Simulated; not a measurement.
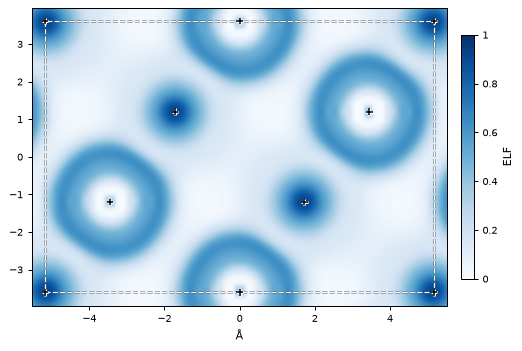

The ELF on a plane through atoms (crosses mark nuclei in the plane).

Method: DFT PBE, scalar-relativistic, plane waves, PAW.

Candidates:
A. Si₁₂H₄O (slab), a = 7.68 Å, b = 7.68 Å, c = 25.06 Å, α = 90.00°, β = 90.00°, γ = 60.00°. 
B. CdTe, a = 4.17 Å, b = 4.17 Å, c = 10.36 Å, α = 90.00°, β = 90.00°, γ = 120.00°. Space group R-3m; a structure from a database of computed crystals, not necessarily the ambient phase; computed pressure about 6 GPa in this cell.
C. Si, a = 5.47 Å, b = 5.47 Å, c = 5.47 Å, α = 90.00°, β = 90.00°, γ = 90.00°. Space group Fd-3m; a generated structure, not necessarily the stable one.

> Which system is this?

Candidate B: CdTe on the (110) plane of the conventional cell, which holds Cd and Te. Cd–Te (2.96 Å): the ELF is about 0.40 at the midpoint and 0.15 at its lowest between the atoms.

Timing: 3 timed runs behind this (inputs of 2 to 34 atoms) took 3.2 s to 4.1 min of wall time each, on 4 to 8 threads of AMD EPYC 7R43 (Zen 3) or Intel Xeon Platinum 8259CL (Skylake/Cascade Lake). The hosts were shared, so the times are rough. The program was a development build.
